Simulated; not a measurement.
The coordinates of a crystal:

```cif
data_structure
_symmetry_space_group_name_H-M 'P 1'
_symmetry_Int_Tables_number 1
_cell_length_a 6.5533
_cell_length_b 6.5533
_cell_length_c 12.7397
_cell_angle_alpha 90.000
_cell_angle_beta 90.000
_cell_angle_gamma 120.000
_cell_volume 473.81
loop_
_atom_site_label
_atom_site_type_symbol
_atom_site_fract_x
_atom_site_fract_y
_atom_site_fract_z
_atom_site_occupancy
Mo1 Mo 0.16193 0.32371 0.74900 1
Mo2 Mo 0.66655 0.33334 0.74858 1
Mo3 Mo 0.00068 0.00039 0.25016 1
Mo4 Mo 0.50057 0.00024 0.25064 1
Mo5 Mo 0.00080 0.50041 0.25064 1
Mo6 Mo 0.50065 0.50050 0.25066 1
Se1 Se 0.50033 0.00111 0.61780 1
Se2 Se 0.50069 0.49957 0.61773 1
Se3 Se 0.16755 0.33404 0.11903 1
Se4 Se 0.66733 0.33372 0.11917 1
Se5 Se 0.00582 0.50282 0.87874 1
Se6 Se 0.49703 0.50297 0.87875 1
Se7 Se 0.16695 0.33287 0.38202 1
Se8 Se 0.66735 0.33370 0.38203 1
Mo7 Mo 0.16178 0.83807 0.74903 1
Mo8 Mo 0.67635 0.83818 0.74899 1
Se9 Se 0.16745 0.83352 0.11902 1
Se10 Se 0.66705 0.83359 0.11902 1
Se11 Se 0.00000 0.99997 0.88149 1
Se12 Se 0.49705 0.99409 0.87875 1
Se13 Se 0.16690 0.83412 0.38202 1
Se14 Se 0.66824 0.83422 0.38204 1
Se15 Se 0.99887 0.49932 0.61780 1
```

> Before looking at a picture, describe the arrangement of atoms.

It has the composition Mo8Se15. Within 0.01 Å the space group is P3m1 (No. 156), primitive hexagonal. Atoms per cell: 23 (8 Mo, 15 Se). The neighbours of Se are three Mo in a trigonal pyramidal arrangement at 2.49 to 2.55 Å. Some metal-metal contacts may not be counted. The contacts within bonding distance build Mo4Se7 and MoSe2 layers parallel to (001).

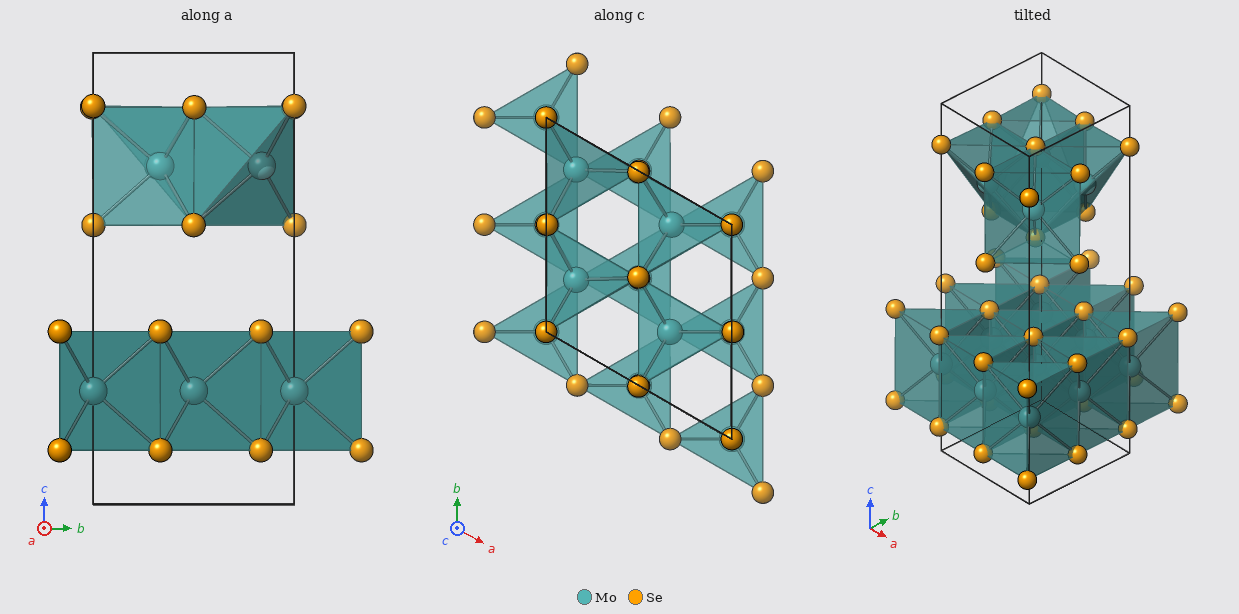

This polyhedral model is shown along the a axis, along the c axis and slightly off an axis. Lines trace the edges of the simulation cell. Some neighbours outside the box are added. Colours: molybdenum teal, selenium orange.

The cell started as a structure listed in the Materials Project, repeated into a supercell with a point defect put in. The atoms were relaxed in a fixed cell with DFT PBE+D3(BJ), scalar-relativistic, plane waves, PAW.

The PBE+D3(BJ) relaxation behind this (23 atoms in its input) needed 2.6 min (wall time) on 4 threads of AMD EPYC 7B13 (Zen 3), with a peak memory of 2.4 GiB. The command was `dft run input.yaml --threads 4 --pin off --max-ram 10240MiB --backend cpu --events-out ev --progress --plain --runs-dir out`. The host was shared with other jobs. The program was a development build.
